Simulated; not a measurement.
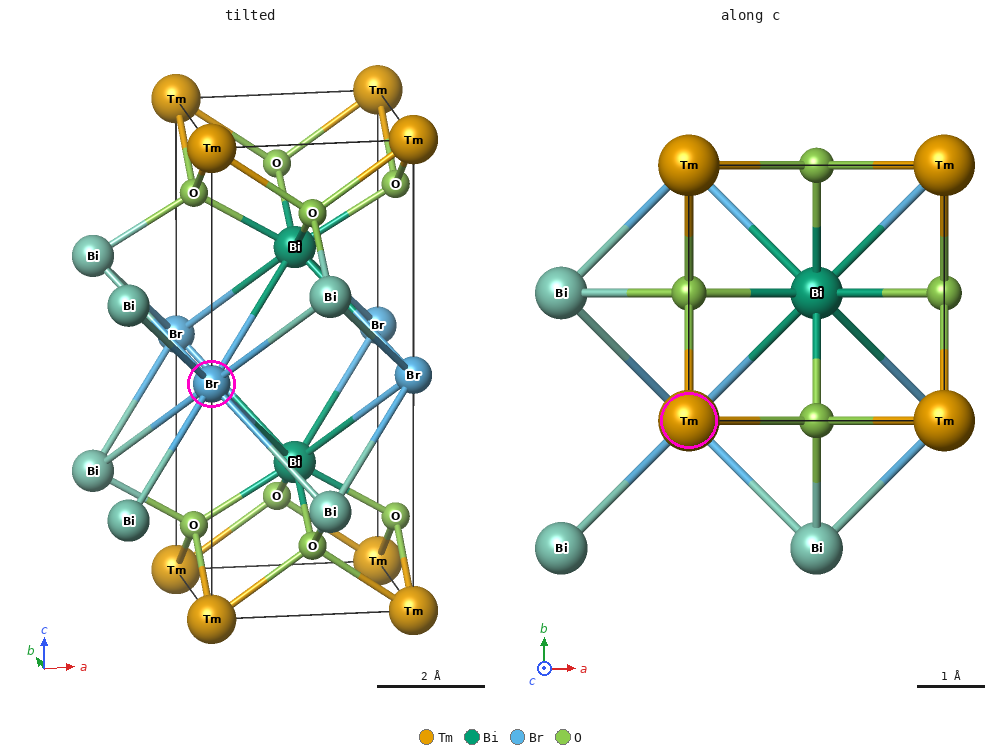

An orthographic ball-and-stick view of the structure, slightly off an axis and along the c axis. The wireframe shows the conventional unit cell. The neighbours of the ringed atom that lie outside the box are added in fainter colours.

What is the chemical formula?

Answer. TmBi$_{2}$BrO$_{4}$. The cell holds 1 Tm, 2 Bi, 1 Br, 4 O, counting shared atoms by their share.

What is the environment of the ringed atom?

Answer. It is the only bromine atom in the cell, bonded to eight Bi in a cubic arrangement at about 3.4 Å.

Name the lattice type.

Answer. Primitive tetragonal.

Determine the space group.

Answer. P4/mmm (No. 123), with Tm on 1a, Bi on 2h, Br on 1b and O on 4i.

The model was built from a structure as deposited in the Crystallography Open Database. Earlier steps of the study may have refined or changed the cell and positions. It went into a calculation with the program.

At this level of theory the cell isn't at rest (compressed, at 4 GPa), so its distances can differ from those at equilibrium, the more so the softer the solid.

Time and hardware: the run behind this (8 atoms in its input) took 4.4 s of wall time on 2 threads of Arm Neoverse V2, with a peak memory of 0.46 GiB. The command was `dft run input.yaml --threads 2 --pin off --max-ram 5120MiB --backend cpu --events-out ev --progress --plain --runs-dir out`. The host was shared, and the program was a development build.
